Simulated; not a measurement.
**Run report: Ni8H, geometry relaxation (part 3 of 3)**

Continued. System: Ni8H (slab, 9 atoms in the cell). Method: DFT PBE+D3(BJ), scalar-relativistic, plane waves, PAW, spin-polarised; cutoff 420 eV, 7×13×1 k-mesh, Gaussian smearing of 0.1 eV, collinear spins. The structure derives from an entry of the Crystallography Open Database. The input holds or restrains some coordinates.

Geometry of the input (Å; fractional positions):
```
4.9189  0.0000  0.0000
-1.2297  2.1299  0.0000
0.0000  0.0000  25.0244
Ni 0.3333  0.3333  0.3397
Ni 0.8333  0.3333  0.3397
Ni 0.6667  0.6667  0.4199
Ni 0.1667  0.6667  0.4199
Ni 0.0000  0.0000  0.5002
Ni 0.5000  0.0000  0.5002
Ni 0.3333  0.3333  0.5804
Ni 0.8333  0.3333  0.5804
H  0.3333  0.3333  0.6427
```

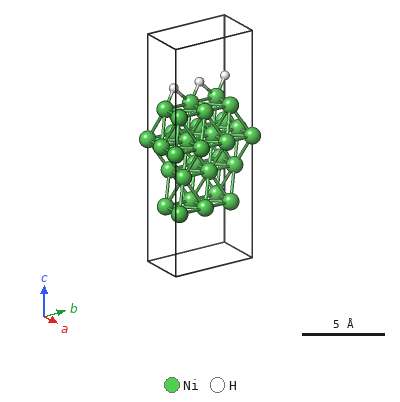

**Figure 1.** The geometry at step 7 of the log (ball-and-stick view of the 1 × 3 repeat of the cell, with the vacuum cut short, seen slightly off an axis).

The program's output, continued:
```
  k-point 0 ↑: bands = ["-101.0490", "-101.0213", "-101.0033", "-100.9064", "-100.7575", "-100.7242", "-100.5720", "-100.5407", "-61.5209", "-61.4888", "-61.4604", "-61.4004", "-61.3741", "-61.3724", "-61.3257", "-61.3196", "-61.3178", "-61.2963", "-61.2892", "-61.2261", "-61.2163", "-61.1539", "-61.1528", "-61.1129", "-61.1035", "-61.0305", "-60.9899", "-60.9704", "-60.9626", "-60.9570", "-60.7482", "-60.6800", "-6.3119", "-5.3847", "-3.8463", "-2.5453", "-2.0844", "-1.9522", "-1.6255", "-1.5315", "-1.4080", "-0.9785", "-0.3778", "-0.0145", "0.1206", "0.1252", "0.2447", "0.2466", "0.2682", "0.3059", "0.3112", "0.4217", "0.5248", "0.5271", "0.5636", "0.5841", "0.5883", "0.6737", "1.0739", "1.1583", "1.4165", "1.4220", "1.6049", "1.6134", "1.7403", "1.7587", "1.9663", "1.9676", "2.0053", "2.1036", "2.1253", "2.1381", "2.1447", "2.2113", "2.3091", "2.4350", "2.5286", "3.2232", "4.3148", "5.0500", "5.2985", "7.4270", "7.5500", "8.1713", "8.3894", "8.9079", "9.1682", "10.0582", "10.2196", "10.5212", "11.4572", "12.3240"]
  k-point 1 ↑: bands = ["-101.0474", "-101.0212", "-101.0024", "-100.9058", "-100.7562", "-100.7240", "-100.5706", "-100.5405", "-61.5153", "-61.4855", "-61.4572", "-61.3993", "-61.3816", "-61.3707", "-61.3349", "-61.3272", "-61.3216", "-61.2942", "-61.2849", "-61.2317", "-61.2224", "-61.1587", "-61.1485", "-61.1181", "-61.1114", "-61.0370", "-60.9890", "-60.9763", "-60.9694", "-60.9568", "-60.7474", "-60.6797", "-6.1086", "-5.1997", "-3.6811", "-2.3910", "-2.0070", "-1.8703", "-1.5456", "-1.4527", "-1.3075", "-0.9332", "-0.4132", "-0.0957", "0.0176", "0.1230", "0.1687", "0.2000", "0.3212", "0.3519", "0.3837", "0.4145", "0.4263", "0.4918", "0.5493", "0.5890", "0.6103", "0.6696", "0.8715", "1.1705", "1.3589", "1.3699", "1.5056", "1.5832", "1.6212", "1.6478", "1.7205", "1.7648", "1.9623", "1.9958", "2.0542", "2.0838", "2.1398", "2.1816", "2.2564", "2.3772", "3.2360", "3.5656", "4.2455", "5.0574", "6.1989", "7.6088", "7.7451", "8.3657", "8.5846", "9.0780", "9.3467", "10.2180", "10.4125", "10.6690", "11.7253", "12.3939"]
  k-point 2 ↑: bands = ["-101.0430", "-101.0212", "-101.0001", "-100.9043", "-100.7527", "-100.7234", "-100.5668", "-100.5401", "-61.5016", "-61.4763", "-61.4502", "-61.4053", "-61.3875", "-61.3750", "-61.3581", "-61.3464", "-61.3293", "-61.2919", "-61.2725", "-61.2521", "-61.2325", "-61.1740", "-61.1440", "-61.1350", "-61.1210", "-61.0542", "-61.0023", "-60.9867", "-60.9777", "-60.9559", "-60.7450", "-60.6787", "-5.5194", "-4.6741", "-3.2292", "-1.9777", "-1.8056", "-1.6468", "-1.3450", "-1.2356", "-1.0947", "-0.8025", "-0.5180", "-0.3081", "-0.2134", "-0.1472", "-0.0006", "0.0873", "0.2086", "0.3068", "0.3485", "0.4281", "0.4710", "0.4967", "0.5902", "0.6227", "0.6530", "0.8333", "0.8977", "0.9624", "1.0602", "1.0938", "1.1998", "1.3048", "1.3754", "1.5699", "1.6227", "1.6794", "1.7969", "1.9391", "1.9656", "1.9977", "2.1253", "2.1488", "2.2222", "3.0042", "3.7724", "4.1574", "4.5720", "5.4606", "7.3011", "8.1403", "8.3395", "8.9946", "9.1787", "9.5927", "9.9185", "10.8146", "10.9870", "11.1397", "12.0173", "13.0720"]
  k-point 45 ↓: bands = ["-100.1445", "-100.1350", "-100.1305", "-100.1146", "-100.0942", "-99.9216", "-99.8635", "-99.8512", "-60.6329", "-60.6169", "-60.6051", "-60.5992", "-60.5835", "-60.5424", "-60.5235", "-60.4968", "-60.4900", "-60.4818", "-60.4672", "-60.4613", "-60.4537", "-60.4421", "-60.4302", "-60.3648", "-60.3226", "-60.3032", "-60.2873", "-60.2645", "-60.2405", "-60.1625", "-60.1542", "-60.1452", "-5.2196", "-4.4591", "-3.1137", "-2.8074", "-2.0109", "-1.5153", "-1.1598", "-0.7252", "-0.5588", "-0.2548", "0.0166", "0.1690", "0.2863", "0.3992", "0.4459", "0.5873", "0.7256", "0.8771", "0.9031", "1.0110", "1.0573", "1.1767", "1.2454", "1.3052", "1.3154", "1.4102", "1.4395", "1.5839", "1.6259", "1.7110", "1.7808", "1.8762", "2.0313", "2.1008", "2.1568", "2.2647", "2.3151", "2.4238", "2.5118", "2.5957", "2.7099", "2.7981", "2.8293", "2.8777", "2.9201", "3.5937", "3.9984", "5.2797", "5.8302", "8.0804", "8.5162", "8.7319", "9.5040", "9.9658", "10.5367", "11.1289", "11.3805", "11.4634", "11.8670", "12.0487"]
--- Relaxed structure (12 steps of the walk, 12 accepted, 0 SCFs on fresh bases) ---
  F+E_penalty+E_count = -46734.55502355 eV   max|allowed force component| = 6.645e-3 eV/Å
  atoms:
    - { symbol: Ni, position: [0.33333333330000003, 0.3333333333, 0.3396685506000001] }
    - { symbol: Ni, position: [0.8333333333000001, 0.33333333330000003, 0.3396685506000001] }
    - { symbol: Ni, position: [0.6666666667, 0.6666666667, 0.4199155129000001] }
    - { symbol: Ni, position: [0.16666666670000002, 0.6666666667, 0.4199155129000001] }
    - { symbol: Ni, position: [0.0007905714790978036, 0.0010377061293948297, 0.4997257699966684] }
    - { symbol: Ni, position: [0.50079847411931, 0.0012975331155086062, 0.5005332362798451] }
    - { symbol: Ni, position: [0.3388444323529654, 0.33999236971789903, 0.582004684487517] }
    - { symbol: Ni, position: [0.8344432417933201, 0.33545792309623257, 0.5805968674683386] }
    - { symbol: H, position: [0.17623875123329233, 0.6775042358505848, 0.6175823503677891] }
--- Löwdin populations: 9 sites ---
  site symbol       q [e]    m [muB]
     0     Ni     17.8053     0.6963
     1     Ni     17.8027     0.7108
     2     Ni     17.7618     0.7066
     3     Ni     17.7625     0.6983
     4     Ni     17.7597     0.7089
     5     Ni     17.7688     0.6225
     6     Ni     17.6960     0.3263
     7     Ni     17.7350     0.5083
     8      H      1.2099    -0.0055
  spilling = 0.011712 (of n_electrons = 145.000000)
```

Trajectory as extended XYZ (Å, eV, eV/Å), 12 frames, from step=1 to step=12:
```
9
Lattice="4.9189 0.0000 0.0000 -1.2297 2.1299 0.0000 0.0000 0.0000 25.0244" Properties=species:S:1:pos:R:3:forces:R:3 step=1 energy=-46733.83804
Ni    1.2297    0.7100    8.5000    0.0002  -0.0040   0.0044
Ni    3.6892    0.7100    8.5000    0.0010  -0.0012   0.0054
Ni    2.4594    1.4200   10.5081   -0.0218  -0.0131  -0.1681
Ni    0.0000    1.4200   10.5081    0.0117   0.0059   0.1219
Ni    0.0000    0.0000   12.5163   -0.0680  -0.0357  -0.0368
Ni    2.4594    0.0000   12.5163    0.0699   0.0390  -0.0797
Ni    1.2297    0.7100   14.5244    0.0236   0.0152   1.1616
Ni    3.6892    0.7100   14.5244   -0.0102  -0.0075   0.0877
H     1.2297    0.7100   16.0844   -0.0065   0.0015  -1.0974
9
Lattice="4.9189 0.0000 0.0000 -1.2297 2.1299 0.0000 0.0000 0.0000 25.0244" Properties=species:S:1:pos:R:3:forces:R:3 step=2 energy=-46733.88969
Ni    1.2297    0.7100    8.5000    0.0002  -0.0040   0.0065
Ni    3.6892    0.7100    8.5000    0.0017  -0.0010   0.0056
Ni    2.4594    1.4200   10.5081   -0.0203  -0.0117  -0.1696
Ni    0.0000    1.4200   10.5081    0.0122   0.0076   0.1374
Ni   -0.0005    0.0004   12.5184   -0.0501  -0.0266  -0.0324
Ni    2.4617    0.0018   12.5168    0.0530   0.0297  -0.0731
Ni    1.2315    0.7122   14.5299    0.0163   0.0090   0.5784
Ni    3.6903    0.7115   14.5321   -0.0064  -0.0054   0.0535
H     1.2266    0.7132   16.0282   -0.0068   0.0024  -0.5063
9
Lattice="4.9189 0.0000 0.0000 -1.2297 2.1299 0.0000 0.0000 0.0000 25.0244" Properties=species:S:1:pos:R:3:forces:R:3 step=3 energy=-46733.90996
Ni    1.2297    0.7100    8.5000    0.0018  -0.0038   0.0119
Ni    3.6892    0.7100    8.5000    0.0026  -0.0006   0.0086
Ni    2.4594    1.4200   10.5081    0.0069  -0.0067  -0.1447
Ni    0.0000    1.4200   10.5081    0.0190   0.0167   0.2075
Ni    0.0034    0.0057   12.5305    0.0700   0.0266   0.0501
Ni    2.4787    0.0130   12.5193   -0.0711  -0.0374   0.1189
Ni    1.2488    0.7302   14.5794    0.0374  -0.0973  -0.2190
Ni    3.7080    0.7213   14.5714    0.0180   0.0000  -0.1009
H     1.1082    0.8740   16.0176   -0.0846   0.1024   0.0683
9
Lattice="4.9189 0.0000 0.0000 -1.2297 2.1299 0.0000 0.0000 0.0000 25.0244" Properties=species:S:1:pos:R:3:forces:R:3 step=4 energy=-46733.94760
Ni    1.2297    0.7100    8.5000    0.0040  -0.0038   0.0141
Ni    3.6892    0.7100    8.5000    0.0023  -0.0014   0.0092
Ni    2.4594    1.4200   10.5081    0.0239  -0.0132  -0.1381
Ni    0.0000    1.4200   10.5081    0.0260   0.0153   0.2099
Ni    0.0087    0.0044   12.5323    0.0935   0.0356   0.0445
Ni    2.4864    0.0127   12.5193   -0.1024  -0.0595   0.1694
Ni    1.2593    0.7290   14.5873    0.0839  -0.1719  -0.1230
Ni    3.7198    0.7176   14.5749    0.0285  -0.0093  -0.1105
H     0.9887    1.0271   15.9956   -0.1598   0.2082  -0.0758
9
Lattice="4.9189 0.0000 0.0000 -1.2297 2.1299 0.0000 0.0000 0.0000 25.0244" Properties=species:S:1:pos:R:3:forces:R:3 step=5 energy=-46734.02223
Ni    1.2297    0.7100    8.5000    0.0068  -0.0037   0.0168
Ni    3.6892    0.7100    8.5000    0.0013  -0.0025   0.0101
Ni    2.4594    1.4200   10.5081    0.0404  -0.0231  -0.1229
Ni    0.0000    1.4200   10.5081    0.0364   0.0081   0.2100
Ni    0.0158   -0.0010   12.5339    0.1134   0.0459   0.0381
Ni    2.4953    0.0077   12.5204   -0.1302  -0.0820   0.2192
Ni    1.2752    0.7167   14.5966    0.1183  -0.2396   0.0899
Ni    3.7358    0.7051   14.5780    0.0348  -0.0128  -0.1184
H     0.8731    1.1795   15.9561   -0.2213   0.3097  -0.3424
9
Lattice="4.9189 0.0000 0.0000 -1.2297 2.1299 0.0000 0.0000 0.0000 25.0244" Properties=species:S:1:pos:R:3:forces:R:3 step=6 energy=-46734.15753
Ni    1.2297    0.7100    8.5000    0.0101  -0.0018   0.0206
Ni    3.6892    0.7100    8.5000   -0.0009  -0.0032   0.0118
Ni    2.4594    1.4200   10.5081    0.0460  -0.0398  -0.0682
Ni    0.0000    1.4200   10.5081    0.0524  -0.0047   0.2143
Ni    0.0256   -0.0100   12.5362    0.0813   0.0319  -0.0158
Ni    2.5000   -0.0048   12.5293   -0.0879  -0.0775   0.1681
Ni    1.2974    0.6840   14.6047    0.1790  -0.3349   0.2189
Ni    3.7547    0.6822   14.5730    0.0331  -0.0292  -0.0869
H     0.7685    1.3220   15.8739   -0.3128   0.4590  -0.4652
9
Lattice="4.9189 0.0000 0.0000 -1.2297 2.1299 0.0000 0.0000 0.0000 25.0244" Properties=species:S:1:pos:R:3:forces:R:3 step=7 energy=-46734.33096
Ni    1.2297    0.7100    8.5000    0.0127  -0.0003   0.0240
Ni    3.6892    0.7100    8.5000   -0.0038  -0.0025   0.0132
Ni    2.4594    1.4200   10.5081    0.0410  -0.0544  -0.0075
Ni    0.0000    1.4200   10.5081    0.0704  -0.0149   0.2160
Ni    0.0352   -0.0186   12.5368    0.0415   0.0085  -0.0450
Ni    2.5030   -0.0192   12.5406   -0.0324  -0.0546   0.1019
Ni    1.3211    0.6460   14.6213    0.1875  -0.3389   0.1794
Ni    3.7725    0.6581   14.5670    0.0259  -0.0325  -0.0575
H     0.6708    1.4548   15.7699   -0.3426   0.4892  -0.4242
9
Lattice="4.9189 0.0000 0.0000 -1.2297 2.1299 0.0000 0.0000 0.0000 25.0244" Properties=species:S:1:pos:R:3:forces:R:3 step=8 energy=-46734.44136
Ni    1.2297    0.7100    8.5000    0.0136   0.0002   0.0239
Ni    3.6892    0.7100    8.5000   -0.0056  -0.0009   0.0113
Ni    2.4594    1.4200   10.5081    0.0352  -0.0591  -0.0102
Ni    0.0000    1.4200   10.5081    0.0857  -0.0195   0.1788
Ni    0.0407   -0.0237   12.5294    0.0255  -0.0002  -0.0458
Ni    2.5064   -0.0265   12.5408   -0.0281  -0.0189   0.0578
Ni    1.3267    0.6422   14.6162    0.0957  -0.0857  -0.0930
Ni    3.7824    0.6481   14.5533   -0.0029   0.0294  -0.0195
H     0.5608    1.5671   15.6549   -0.2190   0.1545  -0.1035
9
Lattice="4.9189 0.0000 0.0000 -1.2297 2.1299 0.0000 0.0000 0.0000 25.0244" Properties=species:S:1:pos:R:3:forces:R:3 step=9 energy=-46734.48036
Ni    1.2297    0.7100    8.5000    0.0126   0.0014   0.0199
Ni    3.6892    0.7100    8.5000   -0.0058  -0.0014   0.0043
Ni    2.4594    1.4200   10.5081    0.0105  -0.0435  -0.0749
Ni    0.0000    1.4200   10.5081    0.0761  -0.0015   0.0757
Ni    0.0288   -0.0132   12.5102    0.0006  -0.0163  -0.0317
Ni    2.4919   -0.0162   12.5287   -0.0046   0.0082   0.0157
Ni    1.2962    0.6718   14.5753    0.0473   0.1688  -0.0802
Ni    3.7563    0.6737   14.5245    0.0052   0.0520   0.0750
H     0.3877    1.5855   15.5706   -0.1419  -0.1676  -0.0043
9
Lattice="4.9189 0.0000 0.0000 -1.2297 2.1299 0.0000 0.0000 0.0000 25.0244" Properties=species:S:1:pos:R:3:forces:R:3 step=10 energy=-46734.52652
Ni    1.2297    0.7100    8.5000    0.0100   0.0021   0.0188
Ni    3.6892    0.7100    8.5000   -0.0052  -0.0017   0.0026
Ni    2.4594    1.4200   10.5081    0.0016  -0.0245  -0.0717
Ni    0.0000    1.4200   10.5081    0.0718   0.0160   0.0258
Ni    0.0246   -0.0018   12.5031   -0.0024  -0.0075  -0.0044
Ni    2.4871   -0.0023   12.5263   -0.0040   0.0105  -0.0100
Ni    1.2881    0.7083   14.5589    0.0539   0.1504   0.0204
Ni    3.7464    0.7062   14.5230    0.0127   0.0412   0.0900
H     0.2147    1.5323   15.5116   -0.1383  -0.1865  -0.0719
9
Lattice="4.9189 0.0000 0.0000 -1.2297 2.1299 0.0000 0.0000 0.0000 25.0244" Properties=species:S:1:pos:R:3:forces:R:3 step=11 energy=-46734.55365
Ni    1.2297    0.7100    8.5000    0.0075   0.0024   0.0191
Ni    3.6892    0.7100    8.5000   -0.0050  -0.0021   0.0030
Ni    2.4594    1.4200   10.5081   -0.0167  -0.0096  -0.0409
Ni    0.0000    1.4200   10.5081    0.0484   0.0253  -0.0031
Ni    0.0120    0.0059   12.5015    0.0098   0.0054   0.0136
Ni    2.4734    0.0076   12.5265   -0.0203  -0.0063  -0.0266
Ni    1.2648    0.7316   14.5587    0.0148   0.0710   0.0197
Ni    3.7149    0.7246   14.5254   -0.0746  -0.0337   0.0014
H     0.0434    1.4654   15.4504    0.0360  -0.0523   0.0143
9
Lattice="4.9189 0.0000 0.0000 -1.2297 2.1299 0.0000 0.0000 0.0000 25.0244" Properties=species:S:1:pos:R:3:forces:R:3 step=12 energy=-46734.55502
Ni    1.2297    0.7100    8.5000    0.0070   0.0021   0.0201
Ni    3.6892    0.7100    8.5000   -0.0045  -0.0020   0.0037
Ni    2.4594    1.4200   10.5081   -0.0250  -0.0125  -0.0337
Ni    0.0000    1.4200   10.5081    0.0276   0.0160   0.0100
Ni    0.0026    0.0022   12.5053   -0.0012  -0.0013   0.0023
Ni    2.4618    0.0028   12.5255    0.0014   0.0000  -0.0025
Ni    1.2486    0.7242   14.5643   -0.0006   0.0031   0.0003
Ni    3.6920    0.7145   14.5291   -0.0066  -0.0033  -0.0013
H     0.0338    1.4430   15.4546    0.0019  -0.0021   0.0011
```

Key numbers:

| quantity | value |
| --- | --- |
| outcome | converged under the restraints of the input |
| electrons treated | 145 |
| free energy | −46734.5550 eV |
| work function, top face | 5.12 eV |
| work function, bottom face | 5.09 eV |
| Fermi energy | 2.735 eV |
| gap on the k-point mesh | none (metallic) |
| net moment of the cell | 4.75 μB |
| integrated absolute moment | 5.45 μB |
| final volume | 262.18 Å³ |
| work function (upper face) | 5.12 eV |
| largest force (length of the vector) at the end, held atoms and coordinates included | 0.044 eV/Å |
| hardware | 4 threads of Arm Neoverse N1, 98 GiB of memory available, shared host |
| wall time | 41 min (CPU time 2.7 h) |
| peak memory | 1.9 GiB |

Notes:

The program warns: the k-point mesh lowers the symmetry that the run can use; the exchange-correlation potential is rough where the density is thin.
